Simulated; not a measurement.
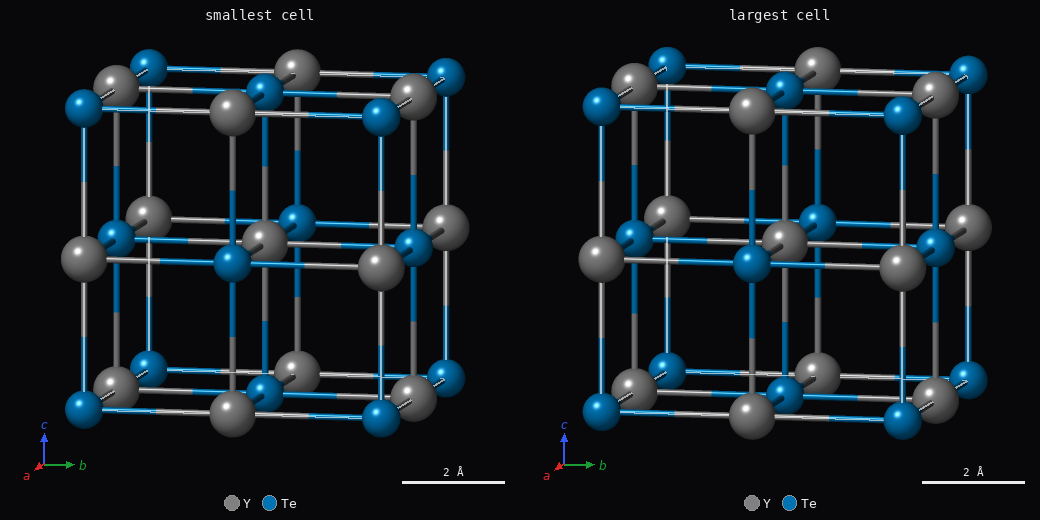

YTe, rock salt (NaCl type), space group Fm-3m (No. 225), relaxed (cell and atoms, zero pressure) with four choices of dispersion term on top of PBEsol; the smallest and the largest of the relaxed conventional cells are drawn to one scale (sticks follow a distance rule). The start was a structure as deposited in the Crystallography Open Database.

Alike in all runs: unnamed code; functional PBEsol; potentials built-in PAW; cutoff 420 eV; k mesh 8 × 8 × 8 on the run's cell of 2 atoms; occupations fermi-dirac, width 0.05 eV; no spin polarisation; no spin-orbit coupling. All runs are metallic.

| level | volume (Å³/atom) | a (Å) |
| --- | --- | --- |
| none | 28.09 | 6.080 |
| D3(BJ) | 27.02 | 6.002 |
| D4 | 27.59 | 6.044 |
| D3(BJ)-ATM | ? | ? |

Fill in the row of D3(BJ)-ATM.

Volume 27.14 Å³/atom; a 6.010 Å. That is between D3(BJ) and D4 in volume.

Order the levels by the relaxed volume, smallest first.

D3(BJ) (27.02 Å³/atom), D3(BJ)-ATM (27.14 Å³/atom), D4 (27.59 Å³/atom), none (28.09 Å³/atom). Rows within a few tenths of a per cent can't be told apart.

Caveat: the plane-wave basis is chosen anew once the cell has moved, so the energies of steps on either side of that aren't comparable; pairwise dispersion terms can overbind metals strongly.

Timing: 4 timed runs behind this (inputs of 2 atoms) took 4.5 to 9.8 s of wall time each, on 2 threads of Arm Neoverse N1. Among them: PBEsol cell relaxation, 4.5 s; PBEsol+D4 cell relaxation, 7.7 s; PBEsol+D3(BJ) cell relaxation, 9 s. Each time covers all that its run computed. The hosts were shared, and the program was a development build.
